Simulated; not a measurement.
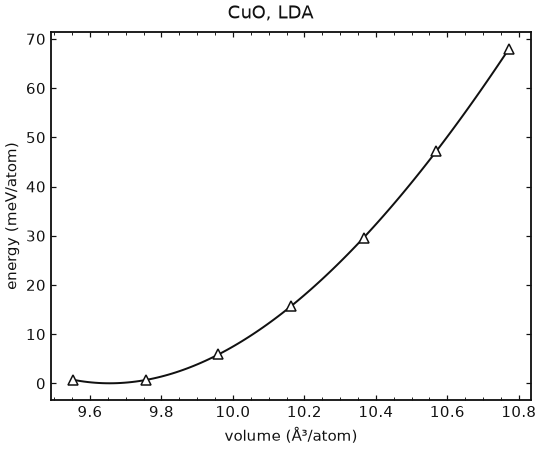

Plotted: energy against volume for CuO, space group Cc (No. 9).

Starting cell:
```yaml
crystal:
  lattice:
    - [2.34465, -1.71340, 0.00000]
    - [2.34465, 1.71340, 0.00000]
    - [-0.86055, 0.00000, 5.05944]
  atoms:
    - { symbol: Cu, position: [0.49680, 0.00320, 0.50000] }
    - { symbol: Cu, position: [0.00320, 0.49680, 0.00000] }
    - { symbol: O, position: [0.40560, 0.57140, 0.75370] }
    - { symbol: O, position: [0.57140, 0.40560, 0.25370] }
```

Calculation: all-electron LAPW DFT, no spin polarisation; energies at scaled volumes of the given cell, shape and fractions fixed, counted from the fit's minimum, third-order Birch-Murnaghan fit. Level: LDA.

k mesh 10×10×5; occupations Fermi–Dirac; smearing width 0.05 eV; potentials all electron LAPW, scalar relativistic; program settings basis error eV/atom 0.002.

This calculation gives: equilibrium volume 9.65 Å³/atom and bulk modulus 207 GPa.

Now the level changes from LDA to PBEsol. What happens?

The equilibrium volume rises from 9.65 to 10.01 Å³/atom (+3.7 %) and the bulk modulus falls from 207 to 186 GPa (−10 %).

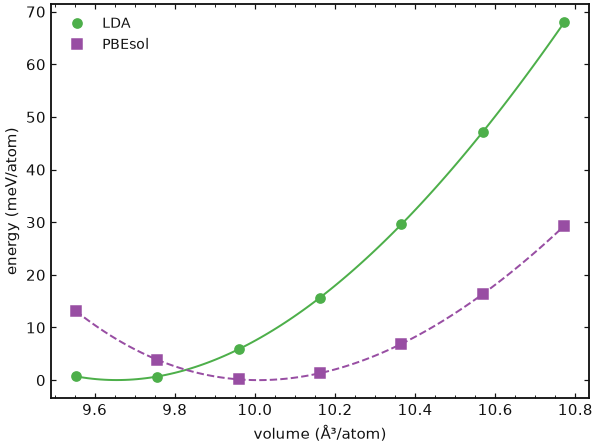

The two results together.

For both, limits of the calculation: the atomic fractions, and in a volume scan the shape, are frozen while scaling, which makes layered, chain and framework solids too stiff.

V0 and the bulk modulus come from third-order Birch–Murnaghan fits.

Wall time of the runs with 4 atoms in the input: LDA equation of state, 11 min; PBEsol equation of state, 13 min. They ran on 2 threads of AMD EPYC 7R43 (Zen 3). The times give a sense of scale, and aren't a controlled comparison. The hosts were shared, so the times are rough. The program was a development build.
